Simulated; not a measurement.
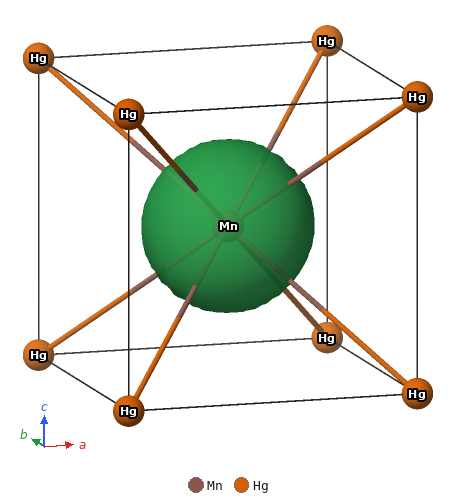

The picture shows: MnHg. Isosurface of the spin density (up minus down) at +0.2 e/Å³ (green), seen slightly off an axis. Sticks mark near contacts.

Space group Pm-3m; changed on purpose from its base cell (volume × 0.97, shape and atoms relaxed); computed pressure about 4 GPa in this cell; spin-polarised.

Theory: DFT PBEsol, scalar-relativistic, plane waves, PAW.

```
Mn Hg
1.0
     3.20676    0.00000    0.00000
     0.00000    3.20676    0.00000
     0.00000    0.00000    3.20706
Mn Hg
1 1
Direct
  0.50000 0.50000 0.50000
  0.00000 0.00000 0.00000
```

Q: Which atoms carry the moments, and with what signs?

A: The largest spin moments sit on Mn: +3.6 μB in one cell of 2 atoms: parallel main moments, as the calculation's own cell holds one site of this kind. The cell of the calculation (2 atoms) carries 3.7 μB of net spin moment.

The PBEsol fixed-volume relaxation behind this (2 atoms in its input) needed 35 s of wall time on one thread of Arm Neoverse V2, with a peak memory of 0.52 GiB. The host was shared, so the time is rough. The program was a development build.
